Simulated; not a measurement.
## What a change does: single-point calculation on Rh

System: Rh (P6₃/mmc, 4 atoms in the cell).
Method of the first run: DFT PBEsol, scalar-relativistic, plane waves, PAW, PAW set soft_1, no spin polarisation.

The structure derives from a Materials Project entry. Text and figures count atoms from 1; the logs count them from 0 in places.

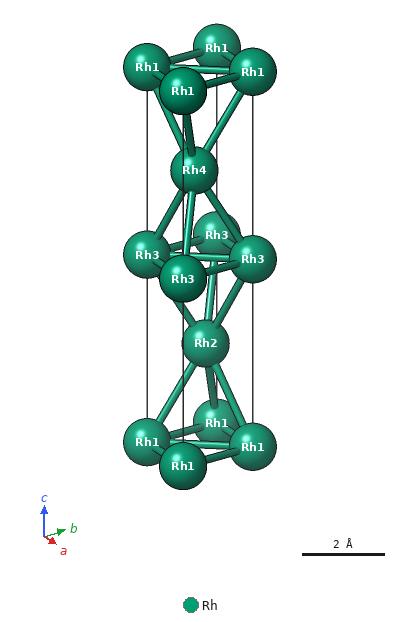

Fig. 1: The input geometry (ball-and-stick view of the cell of the calculation, seen slightly off an axis; atoms are numbered from 1 in the order of the input). An atom can appear more than once, as a periodic image. Near neighbours in the periodic cell (some may lie outside the picture): Rh has 12 Rh at 2.62 to 2.80 Å.

Input, the first run:
```yaml
crystal:
  lattice:
    - [2.6221, 0.0, 0.0]
    - [-1.31105, 2.2708052113, 0.0]
    - [0.0, 0.0, 9.4257]
  atoms:
    - { symbol: Rh, position: [0.0, 0.0, 0.0] }
    - { symbol: Rh, position: [0.3333333333, 0.6666666667, 0.25] }
    - { symbol: Rh, position: [0.0, 0.0, 0.5] }
    - { symbol: Rh, position: [0.6666666667, 0.3333333333, 0.75] }
basis:
  ecutwfc: 420
kpoints:
  mp_grid: { grid: [18, 18, 6] }
hamiltonian:
  xc: pbesol
  pseudopotentials: { kind: paw, paw: { folder: soft_1 } }
scf:
  occupations: { method: gaussian, width: 0.15 }
output:
  forces: true
  stress: true
  eigenvalues: true
  write_density: true
  write_potential: true
  elf: true
  volumetric_format: npy
```

Command:
```bash
dft run input.yaml --threads 2 --pin off --max-ram 4096MiB --backend cpu --events-out ev --progress --plain --runs-dir out
```

Hardware: 2 threads of Arm Neoverse V1, 24 GiB of memory available, shared host.

Output, shortened to warnings, some set-up lines, iterations and results (the first run):
```
Warning: [file] the record states the generating functional pbe (its physics header spells it `PBE`), which answers neither for hamiltonian.xc's functional nor for the pbesol family's — results may be inconsistent (PPs are generated against a specific XC)
Basis set: ecut = 420 eV, 1129 PW (Γ), exchange–correlation on 36×36×128 points (8 copies of the dense FFT grid, shifted against one another)
Symmetry: 24 space group operations
k-points: 148 of 1944
Initial density: superposition of atomic densities (chi_scale 0.1, normalization cell)
[...]
SCF iter   1: F=—  HF=-25356.990052 eV  |F-HF|=—  |Δ(HF+E_count)|=         —  Δρ=1.18e-1  dr2=7.41e0  ethr=3.10e-3  ⟨swp⟩=5.0  Hψ=18936  notcnv=0  defer=5
SCF iter   2: F=—  HF=-25355.122827 eV  |F-HF|=—  |Δ(HF+E_count)|=    1.87e0  Δρ=5.39e-2  dr2=1.51e0  ethr=3.10e-3  ⟨swp⟩=2.0  Hψ=10674  notcnv=0  defer=96
SCF iter   3: F=—  HF=-25354.692694 eV  |F-HF|=—  |Δ(HF+E_count)|=   4.30e-1  Δρ=1.03e-2  dr2=2.85e-2  ethr=2.22e-3  ⟨swp⟩=2.0  Hψ=9441  notcnv=0  defer=96
SCF iter   4: F=—  HF=-25354.691303 eV  |F-HF|=—  |Δ(HF+E_count)|=   1.39e-3  Δρ=1.28e-3  dr2=8.05e-4  ethr=4.19e-5  ⟨swp⟩=2.1  Hψ=10187  notcnv=0  defer=88
SCF iter   5: F=—  HF=-25354.691228 eV  |F-HF|=—  |Δ(HF+E_count)|=   7.55e-5  Δρ=3.49e-4  dr2=4.61e-5  ethr=1.18e-6  ⟨swp⟩=2.0  Hψ=8626  notcnv=0  defer=88
SCF iter   6: F=—  HF=-25354.691195 eV  |F-HF|=—  |Δ(HF+E_count)|=   3.28e-5  Δρ=6.02e-5  dr2=1.45e-6  ethr=6.78e-8  ⟨swp⟩=2.6  Hψ=11311  notcnv=0  defer=88
SCF iter   7: F=—  HF=-25354.691195 eV  |F-HF|=—  |Δ(HF+E_count)|=   1.51e-7  Δρ=1.65e-5  dr2=1.34e-7  ethr=1.47e-10  ⟨swp⟩=10.7  Hψ=39328  notcnv=0
SCF iter   8: F=-25354.691195 eV  HF=-25354.691195 eV  |F-HF|=2.20e-9  |Δ(HF+E_count)|=   2.12e-8  Δρ=2.92e-6  dr2=3.50e-9  ethr=1.47e-10  ⟨swp⟩=6.7  Hψ=30762  notcnv=0
SCF 1 converged in 8 iterations: F = -25354.691195 eV  dr2 = 3.50e-9
SCF converged after 8 iterations
Free energy (F): -25354.691195 eV
Harris-Foulkes:  -25354.691195 eV  (|F-HF|=2.20e-9)
Internal energy: -25354.623358 eV  (E = F + TS)
E sigma→0 (E₀):  -25354.657276 eV
Entropy (-TS):   -0.067837 eV (-16.959 meV/atom)
Fermi energy:    21.677947 eV
--- Per-component energies (eV) ---
  E_band       = -382.454013
  E_kinetic    = 2146.875134
  E_local      = -6015.055873  (includes V_loc(G=0)·N_el)
  E_nonlocal   = 1201.299420
  E_hartree    = 2226.077427
  E_xc         = -801.672700
  E_vxc        = -1009.535616  (∫ρ·V_xc dr)
  E_paw        = -14160.649934  (= ΣΔE_a)
  E_vpaw       = -1158.189336  (= ΣTr[D̂ρ^β])
  E_aug_tail   = 0.000343  (compensation charges beyond the density's cutoff)
  E_ewald      = -9952.601976
  E_core_change = 1.104802  (= ΣΔE_core)
  E_smearing   = -0.067837  (= −TS)
  E_closure    = 0.000000  (closes the sum)
  Σ components = -25354.691195   (vs F -25354.691195, Δ=0.00e0)
--- Forces (eV/Å), atoms counted from 1 ---
  atom   1  Rh     0.00000000    -0.00000000    -0.00000000
  atom   2  Rh    -0.00000000     0.00000000    -0.00000000
  atom   3  Rh     0.00000000    -0.00000000     0.00000000
  atom   4  Rh     0.00000000    -0.00000000     0.00000000
  max |Σ_I F_I| component: 5.18e-29 eV/Å
--- Stress (GPa, compression-positive) ---
        4.017399      -0.000000      -0.000000
        0.000000       4.017399       0.000000
       -0.000000       0.000000     -27.424659
  P = ⅓ Tr σ = -6.4633 GPa (-64.633 kbar)
```

The second run used a changed input.

The two runs side by side:

| quantity | the first run | the second run |
| --- | --- | --- |
| outcome | converged | converged |
| free energy per atom (eV) | −6338.6728 | −6338.6366 |
| energy per atom, smearing taken to zero (eV) | −6338.6643 | −6338.6301 |
| gap on the mesh (eV) | 0.00 | 0.00 |
| pressure (GPa) | −6.46 | 36.42 |
| volume per atom (Å³) | 14.03 | 12.30 |
| largest force (eV/Å) | 0.000 | 0.000 |
| SCF iterations | 8 | 7 |
| irreducible k-points | 148 | 148 |
| plane waves at Γ | 1129 | 981 |
| wall time (shared host) | 14 s | 11 s |

What was changed in the input?

The change (lines with − go, lines with + come):
```diff
-    - [0.0, 0.0, 9.4257]
+    - [0.0, 0.0, 8.262]
```

With the same functional and potentials, the second run lies 36.2 meV per atom higher. The pressure goes from −6.46 to 36.42 GPa. The volume per atom goes from 14.03 to 12.30 Å³. The SCF takes 7 iterations against 8. The plane waves at Γ go from 1129 to 981.

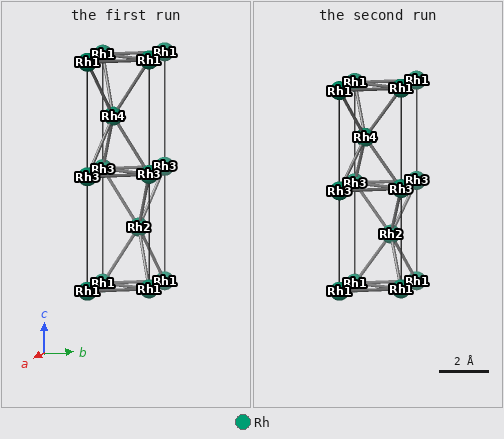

Fig. 2: The two input geometries at one scale (ball-and-stick view of the cell of the calculation, seen at an oblique angle). The atoms keep their places relative to the cell (all moves are under 0.005 Å). The drawn cell changes as follows: a = b stay at 2.622 Å, c 9.426 → 8.262 Å (−12.3 %); the volume changes by −12.3 %. Among the contacts that change: Rh1–Rh2 2.801 → 2.561 Å.

Output, shortened to warnings, some set-up lines, iterations and results (the second run):
```
Warning: [file] the record states the generating functional pbe (its physics header spells it `PBE`), which answers neither for hamiltonian.xc's functional nor for the pbesol family's — results may be inconsistent (PPs are generated against a specific XC)
Basis set: ecut = 420 eV, 981 PW (Γ), exchange–correlation on 36×36×120 points (8 copies of the dense FFT grid, shifted against one another)
Symmetry: 24 space group operations
k-points: 148 of 1944
Initial density: superposition of atomic densities (chi_scale 0.1, normalization cell)
[...]
SCF iter   1: F=—  HF=-25356.653644 eV  |F-HF|=—  |Δ(HF+E_count)|=         —  Δρ=1.22e-1  dr2=6.38e0  ethr=3.10e-3  ⟨swp⟩=5.5  Hψ=19926  notcnv=0  defer=6
SCF iter   2: F=—  HF=-25354.944073 eV  |F-HF|=—  |Δ(HF+E_count)|=    1.71e0  Δρ=5.74e-2  dr2=1.35e0  ethr=3.10e-3  ⟨swp⟩=2.0  Hψ=10628  notcnv=0  defer=106
SCF iter   3: F=—  HF=-25354.546542 eV  |F-HF|=—  |Δ(HF+E_count)|=   3.98e-1  Δρ=1.05e-2  dr2=2.20e-2  ethr=1.98e-3  ⟨swp⟩=2.0  Hψ=9461  notcnv=0  defer=106
SCF iter   4: F=—  HF=-25354.546521 eV  |F-HF|=—  |Δ(HF+E_count)|=   2.10e-5  Δρ=1.12e-3  dr2=4.83e-4  ethr=3.24e-5  ⟨swp⟩=2.1  Hψ=10076  notcnv=0  defer=101
SCF iter   5: F=—  HF=-25354.546460 eV  |F-HF|=—  |Δ(HF+E_count)|=   6.04e-5  Δρ=2.79e-4  dr2=2.06e-5  ethr=7.10e-7  ⟨swp⟩=2.4  Hψ=9844  notcnv=0  defer=101
SCF iter   6: F=—  HF=-25354.546472 eV  |F-HF|=—  |Δ(HF+E_count)|=   1.20e-5  Δρ=5.18e-5  dr2=9.52e-7  ethr=3.02e-8  ⟨swp⟩=2.9  Hψ=11517  notcnv=0  defer=101
SCF iter   7: F=-25354.546472 eV  HF=-25354.546472 eV  |F-HF|=3.12e-8  |Δ(HF+E_count)|=   1.25e-7  Δρ=1.43e-5  dr2=6.58e-8  ethr=1.47e-10  ⟨swp⟩=11.5  Hψ=38827  notcnv=0
SCF 1 converged in 7 iterations: F = -25354.546472 eV  dr2 = 6.58e-8
SCF converged after 7 iterations
Free energy (F): -25354.546472 eV
Harris-Foulkes:  -25354.546472 eV  (|F-HF|=3.12e-8)
Internal energy: -25354.494471 eV  (E = F + TS)
E sigma→0 (E₀):  -25354.520472 eV
Entropy (-TS):   -0.052001 eV (-13.000 meV/atom)
Fermi energy:    25.701601 eV
--- Per-component energies (eV) ---
  E_band       = -148.381766
  E_kinetic    = 2170.551026
  E_local      = -5347.275871  (includes V_loc(G=0)·N_el)
  E_nonlocal   = 1201.605969
  E_hartree    = 2005.984124
  E_xc         = -810.419019
  E_vxc        = -1021.165079  (∫ρ·V_xc dr)
  E_paw        = -14163.713305  (= ΣΔE_a)
  E_vpaw       = -1164.055524  (= ΣTr[D̂ρ^β])
  E_aug_tail   = 0.000475  (compensation charges beyond the density's cutoff)
  E_ewald      = -10412.332672
  E_core_change = 1.104802  (= ΣΔE_core)
  E_smearing   = -0.052001  (= −TS)
  E_closure    = -0.000000  (closes the sum)
  Σ components = -25354.546472   (vs F -25354.546472, Δ=0.00e0)
--- Forces (eV/Å), atoms counted from 1 ---
  atom   1  Rh    -0.00000000     0.00000000    -0.00000000
  atom   2  Rh    -0.00000000    -0.00000000    -0.00000000
  atom   3  Rh    -0.00000000    -0.00000000     0.00000000
  atom   4  Rh    -0.00000000     0.00000000     0.00000000
  max |Σ_I F_I| component: 9.25e-18 eV/Å
--- Stress (GPa, compression-positive) ---
       30.334550       0.000000      -0.000000
        0.000000      30.334550      -0.000000
       -0.000000      -0.000000      48.600473
  P = ⅓ Tr σ = 36.4232 GPa (364.232 kbar)
```

For both runs: Warnings: the PAW datasets were made with another functional. For the second run: The cell is under a pressure of 36 GPa at this level, so it is not at its equilibrium volume.
